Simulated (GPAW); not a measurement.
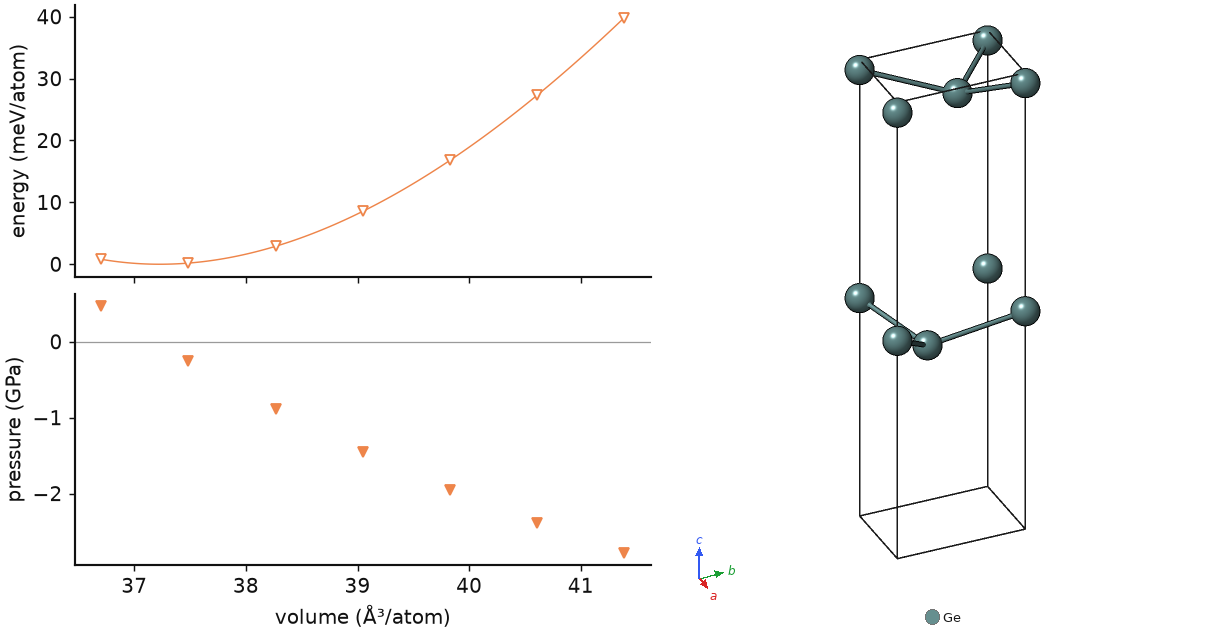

The figure shows the energy and pressure against volume for Ge, space group P6_3mc (No. 186). The conventional cell is drawn beside the plot.

Cell as given: a = 4.050 Å, b = 4.050 Å, c = 10.993 Å, α = 90.00°, β = 90.00°, γ = 120.00°; 4 atoms.

Method: PAW DFT in plane waves, on a grid or in atomic orbitals, no spin polarisation; energies at scaled volumes of the given cell, shape and fractions fixed, counted from the fit's minimum, third-order Birch-Murnaghan fit (GPAW 26.7.0). Level: PBEsol.

| setting | value |
| --- | --- |
| k mesh | 8×8×3 |
| occupations | Fermi–Dirac |
| smearing width | 0.05 eV |
| potentials | PAW data sets made by gpaw setup for the functional |
| wave cutoff | 600 eV |
| program settings | basis pw |

### How stiff is the solid, and where is its volume at rest?

A third-order Birch–Murnaghan fit gives V0 = 37.23 Å³/atom, B0 = 33.9 GPa and B′ = 5.0.

### What does the pressure do across the range?

It falls from 0.47 GPa at volume 36.70 Å³/atom to −2.78 GPa at 41.39 Å³/atom, and changes sign near 37.21 Å³/atom.

Keep in mind: the atomic fractions, and in a volume scan the shape, are frozen while scaling, which makes layered, chain and framework solids too stiff.

The PBEsol equation of state behind this (4 atoms in its input) needed 4.8 min (wall time) on one thread of Arm Neoverse V2. The host was shared, so the time is rough.
